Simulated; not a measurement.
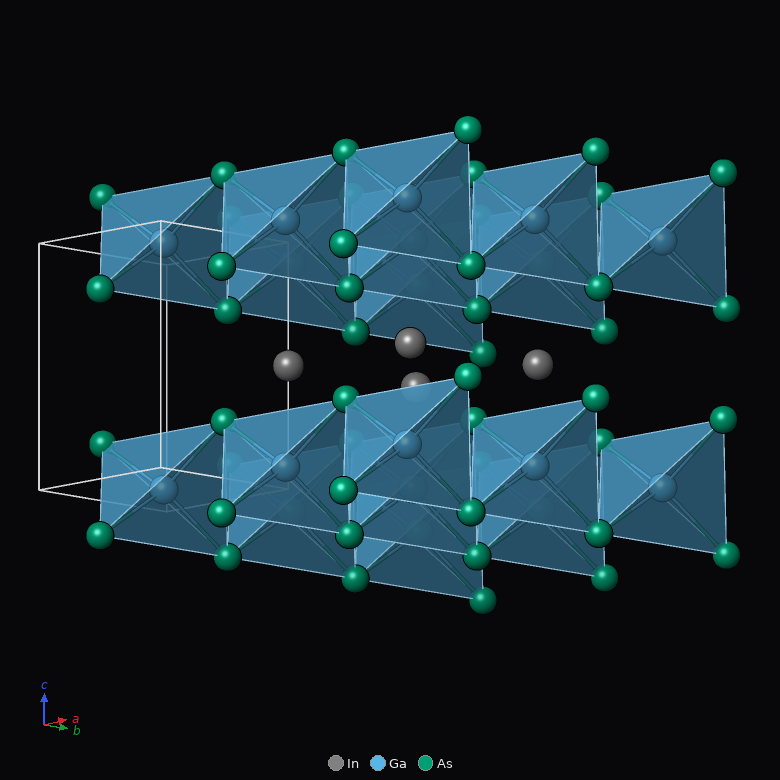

Polyhedra are drawn about Ga (bonds: As–Ga below 2.8 Å); other atoms are plain spheres.

InGaAs₂ (space group P-4m2, No. 115). Coordinates: the geometry relaxed with DFT, PBEsol, plane waves, PAW.

What figure surrounds each Ga atom, and what does it share with the other drawn polyhedra?

Answer. Ga: GaAs4 tetrahedron, sharing corners with four neighbours.

How do these polyhedra hang together as a whole?

Answer. They form layers of corner-sharing tetrahedra parallel to (001). Their corner atoms also have In as close neighbours (those links are not drawn).

How far apart are the centres of linked polyhedra?

Answer. Centre to centre across a shared corner: 4.15 Å.

Run time: a run of the PBEsol relaxation behind this (4 atoms in its input) needed 25 s of wall time on 2 threads of Arm Neoverse V1, with a peak memory of 0.41 GiB. The host was shared, and the program was a development build.
